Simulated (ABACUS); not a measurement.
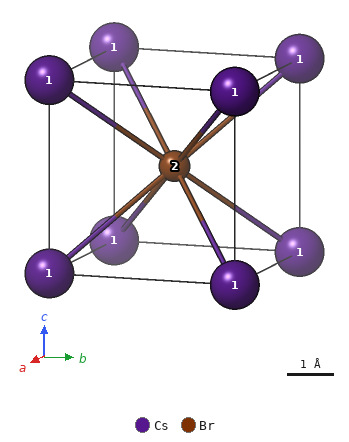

Figure 1. The structure (ball-and-stick view of the cell of the calculation, seen slightly off an axis; atoms are numbered from 1 in the order of the input). An atom can appear more than once, as a periodic image.

**Run report: CsBr, band-structure run (part 1 of 2)**

CsBr (Pm-3m, 2 atoms in the cell), computed with Kohn-Sham DFT of a periodic cell, r2SCAN, SG15 ONCV 1.2 PBE, no spin polarisation (ABACUS 3.10.1).

The structure derives from a Materials Project entry.

**Log**
```
ABACUS v3.10.1

               Atomic-orbital Based Ab-initio Computation at UStc

 ------------------------------------------------------------------------------------

 READING GENERAL INFORMATION
                           global_out_dir = OUT.CsBr/
                           global_in_card = INPUT
                               pseudo_dir = ./
                              orbital_dir =
                                    DSIZE = 4
                                    GSIZE = 1

 READING UNITCELL INFORMATION
                                    ntype = 2
                  lattice constant (Bohr) = 1.88973
              lattice constant (Angstrom) = 1

 READING ATOM TYPE 1
                               atom label = Cs
                      L=0, number of zeta = 1
                      L=1, number of zeta = 1
                      L=2, number of zeta = 1
             number of atom for this type = 1

 READING ATOM TYPE 2
                               atom label = Br
                      L=0, number of zeta = 1
                      L=1, number of zeta = 1
                      L=2, number of zeta = 1
             number of atom for this type = 1

                        TOTAL ATOM NUMBER = 2
DIRECT COORDINATES
    atom                   x                   y                   z     mag                  vx                  vy                  vz
taud_Cs1            0.0000000000        0.0000000000        0.0000000000  0.0000        0.0000000000        0.0000000000        0.0000000000
taud_Br1            0.5000000000        0.5000000000        0.5000000000  0.0000        0.0000000000        0.0000000000        0.0000000000

                          Volume (Bohr^3) = 546.188
                             Volume (A^3) = 80.9367

 Lattice vectors: (Cartesian coordinate: in unit of a_0)
             +4.32562                  +0                  +0
                   +0            +4.32562                  +0
                   +0                  +0            +4.32562
 Reciprocal vectors: (Cartesian coordinate: in unit of 2 pi/a_0)
            +0.231181                  -0                  +0
                   -0           +0.231181                  -0
                   +0                  -0           +0.231181
 The esolver type has been set to : ksdft_pw

                PAO radial cut off (Bohr) = 7

 Read in pseudopotential file is Cs_ONCV_PBE-1.2.upf
                     pseudopotential type = NC
          exchange-correlation functional = PBE
                 nonlocal core correction = 0
                        valence electrons = 9
                                     lmax = 2
                           number of zeta = 0
                     number of projectors = 6
                           L of projector = 0
                           L of projector = 0
                           L of projector = 1
                           L of projector = 1
                           L of projector = 2
                           L of projector = 2
 XC functional updated to : MGGA_X_R2SCAN+MGGA_C_R2SCAN
          exchange-correlation functional = MGGA_X_R2SCAN+MGGA_C_R2SCAN
                PAO radial cut off (Bohr) = 7

 Read in pseudopotential file is Br_ONCV_PBE-1.2.upf
                     pseudopotential type = NC
          exchange-correlation functional = PBE
                 nonlocal core correction = 0
                        valence electrons = 7
                                     lmax = 2
                           number of zeta = 0
                     number of projectors = 6
                           L of projector = 0
                           L of projector = 0
                           L of projector = 1
                           L of projector = 1
                           L of projector = 2
                           L of projector = 2
 XC functional updated to : MGGA_X_R2SCAN+MGGA_C_R2SCAN
          exchange-correlation functional = MGGA_X_R2SCAN+MGGA_C_R2SCAN
     initial pseudo atomic orbital number = 0

 SETUP THE ELECTRONS NUMBER
            electron number of element Cs = 9
      total electron number of element Cs = 9
            electron number of element Br = 7
      total electron number of element Br = 7
            AUTOSET number of electrons:  = 16
                           occupied bands = 8
                                   NBANDS = 18
                                   NLOCAL = 18

%%%%%%%%%%%%%%%%%%%%%%%%%%%%%%%%%%%%%%%%%%%%%%%%%%%%%%%%%%%%%%%%%%%%%%%%%%%%%%%%%%%%%%%%%%%%%%%%%%%%%%%%%%
 Warning: the number of valence electrons in pseudopotential > 1 for Cs: [Xe] 6s1
 Pseudopotentials with additional electrons can yield (more) accurate outcomes, but may be less efficient.
 If you're confident that your chosen pseudopotential is appropriate, you can safely ignore this warning.
%%%%%%%%%%%%%%%%%%%%%%%%%%%%%%%%%%%%%%%%%%%%%%%%%%%%%%%%%%%%%%%%%%%%%%%%%%%%%%%%%%%%%%%%%%%%%%%%%%%%%%%%%%

 SETUP THE PLANE WAVE BASIS
 energy cutoff for charge/potential (unit:Ry) = 276
            fft grid for charge/potential = [ 45, 45, 45 ]
                        fft grid division = [ 1, 1, 1 ]
        big fft grid for charge/potential = [ 45, 45, 45 ]
                                     nbxx = 24300
                                     nrxx = 24300

 SETUP PLANE WAVES FOR CHARGE/POTENTIAL
                    number of plane waves = 42379
                         number of sticks = 1473

 PARALLEL PW FOR CHARGE/POTENTIAL
     PROC   COLUMNS(POT)             PW
        1            368          10594
        2            368          10594
        3            368          10594
        4            369          10597
 --------------- sum -------------------
        4           1473          42379
                            number of |g| = 388
                                  max |g| = 24.9586
                                  min |g| = 0.0534445

----------- Double Check Mixing Parameters Begin ------------
mixing_type: broyden
mixing_beta: 0.7
mixing_gg0: 1
mixing_gg0_min: 0.1
mixing_ndim: 8
----------- Double Check Mixing Parameters End ------------

 LATTICE VECTORS: (CARTESIAN COORDINATE: IN UNIT OF A0)
             +4.32562                  +0                  +0
                   +0            +4.32562                  +0
                   +0                  +0            +4.32562
                       right hand lattice = 1
                                   NORM_A = 4.32562
                                   NORM_B = 4.32562
                                   NORM_C = 4.32562
                           ALPHA (DEGREE) = 90
                           BETA  (DEGREE) = 90
                           GAMMA (DEGREE) = 90

 The lattice vectors have been changed (STRU_SIMPLE.cif)

(for optimal symmetric configuration:)
                             BRAVAIS TYPE = 1
                     BRAVAIS LATTICE NAME = 01. Cubic P (simple)
                                    ibrav = 1
                                    IBRAV = 1
                                  BRAVAIS = SIMPLE CUBIC
                       LATTICE CONSTANT A = 4.32562
Original cell was already a primitive cell.
                        ROTATION MATRICES = 48
              PURE POINT GROUP OPERATIONS = 48
                   SPACE GROUP OPERATIONS = 48
                              POINT GROUP = O_h
               POINT GROUP IN SPACE GROUP = O_h

 SETUP K-POINTS
                                    nspin = 1
                   Input type of k points = Monkhorst-Pack(Gamma)
                                   nkstot = 64
                       right hand lattice = 1
(for reciprocal lattice: )
                             BRAVAIS TYPE = 1
                     BRAVAIS LATTICE NAME = 01. Cubic P (simple)
                                    ibrav = 1
                       right hand lattice = 1
(for k-lattice: )
                             BRAVAIS TYPE = 1
                     BRAVAIS LATTICE NAME = 01. Cubic P (simple)
                                    ibrav = 1
                       right hand lattice = 1
                        ROTATION MATRICES = 48
                               nkstot_ibz = 10
K-POINTS REDUCTION ACCORDING TO SYMMETRY
     IBZ    DIRECT_X    DIRECT_Y    DIRECT_Z  WEIGHT  ibz2bz
       1  0.00000000  0.00000000  0.00000000  0.0156       0
       2  0.25000000  0.00000000  0.00000000  0.0938       1
       3  0.50000000  0.00000000  0.00000000  0.0469       2
       4  0.25000000  0.25000000  0.00000000  0.1875       5
       5  0.50000000  0.25000000  0.00000000  0.1875       6
       6  0.50000000  0.50000000  0.00000000  0.0469      10
       7  0.25000000  0.25000000  0.25000000  0.1250      21
       8  0.50000000  0.25000000  0.25000000  0.1875      22
       9  0.50000000  0.50000000  0.25000000  0.0938      26
      10  0.50000000  0.50000000  0.50000000  0.0156      42

                               nkstot now = 10
[... K-POINTS DIRECT COORDINATES: 10 rows ...]

           k-point number in this process = 10
       minimum distributed K point number = 10
[... stars of the k points ...]

[... K-POINTS CARTESIAN COORDINATES: 10 rows ...]

[... K-POINTS DIRECT COORDINATES: 10 rows ...]

 SETUP PLANE WAVES FOR WAVE FUNCTIONS
     energy cutoff for wavefunc (unit:Ry) = 69
              fft grid for wave functions = [ 45, 45, 45 ]
                    number of plane waves = 6667
                         number of sticks = 429

 PARALLEL PW FOR WAVE FUNCTIONS
     PROC   COLUMNS(POT)             PW
        1            106           1668
        2            108           1666
        3            108           1666
        4            107           1667
 --------------- sum -------------------
        4            429           6667

 SETUP NONLOCAL PSEUDOPOTENTIALS IN PLANE WAVE BASIS
 Cs non-local projectors:
 projector 1 L=0
 projector 2 L=0
 projector 3 L=1
 projector 4 L=1
 projector 5 L=2
 projector 6 L=2
 Br non-local projectors:
 projector 1 L=0
 projector 2 L=0
 projector 3 L=1
 projector 4 L=1
 projector 5 L=2
 projector 6 L=2
      TOTAL NUMBER OF NONLOCAL PROJECTORS = 36

 Init Non-Local PseudoPotential table :
 Init Non-Local-Pseudopotential done.

                                     npwx = 1346

 -------------------------------------------
 SELF-CONSISTENT
 -------------------------------------------
                                 init_chg = atomic

 PW ALGORITHM --------------- ION=   1  ELEC=   1--------------------------------

 Density error is 0.19196257182
                          Error Threshold = 0.01
----------------------------------------------------------
     Energy           Rydberg                 eV
----------------------------------------------------------
 E_KohnSham     -67.6326979501       -920.1900632347
 E_Harris       -67.6961832526       -921.0538250877
 E_Fermi        0.3850738544         5.2391985707
----------------------------------------------------------

 PW ALGORITHM --------------- ION=   1  ELEC=   2--------------------------------

 Density error is 0.0103792180477
                          Error Threshold = 0.00119976607387
----------------------------------------------------------
     Energy           Rydberg                 eV
----------------------------------------------------------
 E_KohnSham     -67.6893053657       -920.9602466352
 E_Harris       -67.8088010307       -922.5860685653
 E_Fermi        0.3498562696         4.7600387481
----------------------------------------------------------

 PW ALGORITHM --------------- ION=   1  ELEC=   3--------------------------------

 Density error is 0.00167074775368
                          Error Threshold = 6.48701127981e-05
----------------------------------------------------------
     Energy           Rydberg                 eV
----------------------------------------------------------
 E_KohnSham     -67.6922446600       -921.0002377867
 E_Harris       -67.7255096819       -921.4528316286
 E_Fermi        0.3398632912         4.6240773017
----------------------------------------------------------

 PW ALGORITHM --------------- ION=   1  ELEC=   4--------------------------------

 Density error is 2.55505142455e-05
                          Error Threshold = 1.04421734605e-05
----------------------------------------------------------
     Energy           Rydberg                 eV
----------------------------------------------------------
 E_KohnSham     -67.6926129586       -921.0052487458
 E_Harris       -67.6883868423       -920.9477494841
 E_Fermi        0.3350538330         4.5586412652
----------------------------------------------------------

 PW ALGORITHM --------------- ION=   1  ELEC=   5--------------------------------

 Density error is 7.14386614986e-07
                          Error Threshold = 1.59690714034e-07
----------------------------------------------------------
     Energy           Rydberg                 eV
----------------------------------------------------------
 E_KohnSham     -67.6926237821       -921.0053960069
 E_Harris       -67.6936021036       -921.0187067538
 E_Fermi        0.3359598017         4.5709676016
----------------------------------------------------------

 PW ALGORITHM --------------- ION=   1  ELEC=   6--------------------------------

 Density error is 3.9419115957e-08
                          Error Threshold = 4.46491634366e-09
----------------------------------------------------------
     Energy           Rydberg                 eV
```
